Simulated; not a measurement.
The structure in question:

```
Sr Ag
1.0
     5.81601    0.00000    0.00000
    -2.90800    5.03681    0.00000
     0.00000    0.00000    4.68948
Sr Ag
1 5
Direct
  0.00000 0.00000 0.00000
  0.33333 0.66667 0.00000
  0.66667 0.33333 0.00000
  0.50000 0.00000 0.50000
  0.50000 0.50000 0.50000
  0.00000 0.50000 0.50000
```

Characterise the structure given above.

Chemical formula SrAg₅. It is primitive hexagonal, space group P6/mmm (No. 191). The structure is of the kind named CaCu₅ type. Counting shared atoms by their share gives 1 Sr, 5 Ag, or 6 atoms. Each Sr atom is coordinated by 18 Ag at 3.36 to 3.74 Å. The bonds build a three-dimensional framework.

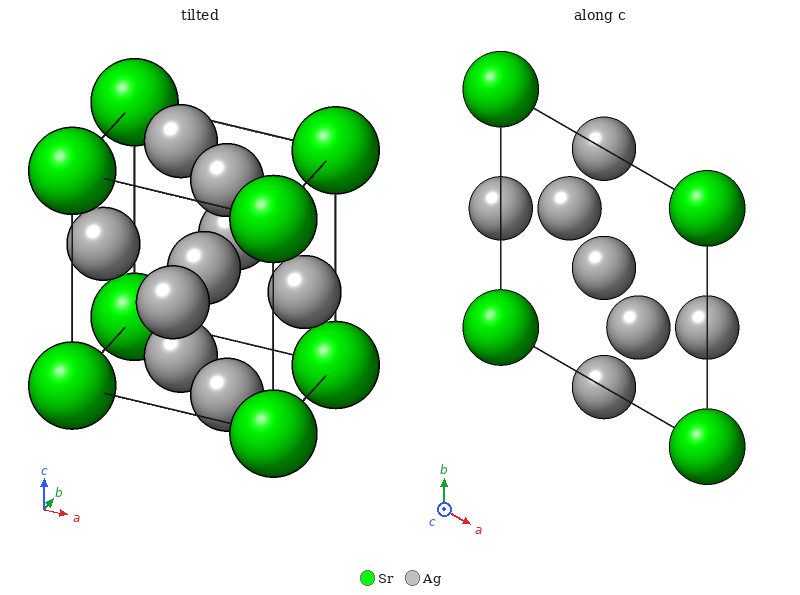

View slightly off an axis and along the c axis, drawn as a spheres-only model. Lines trace the edges of the conventional unit cell. Colours: strontium green, silver light grey.

Provenance: a structure based on an entry of the Crystallography Open Database. It was relaxed at fixed volume with DFT r2SCAN, scalar-relativistic, plane waves, PAW.

The r2SCAN fixed-volume relaxation behind this (6 atoms in its input) took 2 min of wall time on one thread of AMD EPYC 7R43 (Zen 3), with a peak memory of 0.91 GiB. The host was shared, so the time is rough. The program was a development build.
